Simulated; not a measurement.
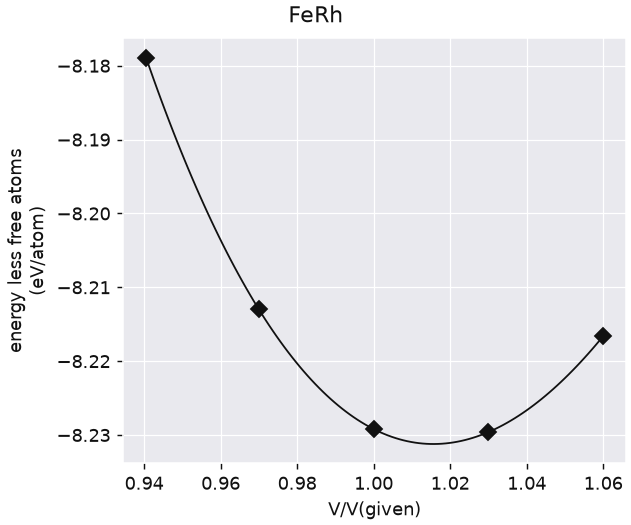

The plot gives the computed energy less free atoms against V/V(given) for FeRh, space group Pm-3m (No. 221).

Starting cell:
```cif
data_structure
_symmetry_space_group_name_H-M 'P 1'
_symmetry_Int_Tables_number 1
_cell_length_a 2.9930
_cell_length_b 2.9930
_cell_length_c 2.9930
_cell_angle_alpha 90.000
_cell_angle_beta 90.000
_cell_angle_gamma 90.000
_cell_volume 26.81
loop_
_atom_site_label
_atom_site_type_symbol
_atom_site_fract_x
_atom_site_fract_y
_atom_site_fract_z
_atom_site_occupancy
Fe1 Fe 0.00000 0.00000 0.00000 1
Rh1 Rh 0.50000 0.50000 0.50000 1
```

Calculation: periodic Kohn-Sham DFT of a crystal at fixed atoms, scaled to the stated factor times the given cell, energy less spherical unpolarised free atoms. Level: PBE, collinear spin. The state reached is ferromagnetic.

method all-electron LAPW; relativity scalar; k mesh 11×11×11; occupations Fermi–Dirac; smearing width 0.08 eV; basis error target 0.5 (meV/atom); nucleus Gaussian.

V(given) is 13.41 Å³/atom.

What equilibrium volume and bulk modulus follow from the curve?

Answer. A third-order Birch–Murnaghan fit gives V0 = 13.62 Å³/atom, B0 = 195 GPa and B′ = 4.6.

Note: the moment on Fe can depend on the start.

Time and hardware: 5 timed runs behind this (inputs of 2 atoms) needed 24 to 31 s of wall time each (median 26 s), on one thread (processor not recorded). The program was a development build.
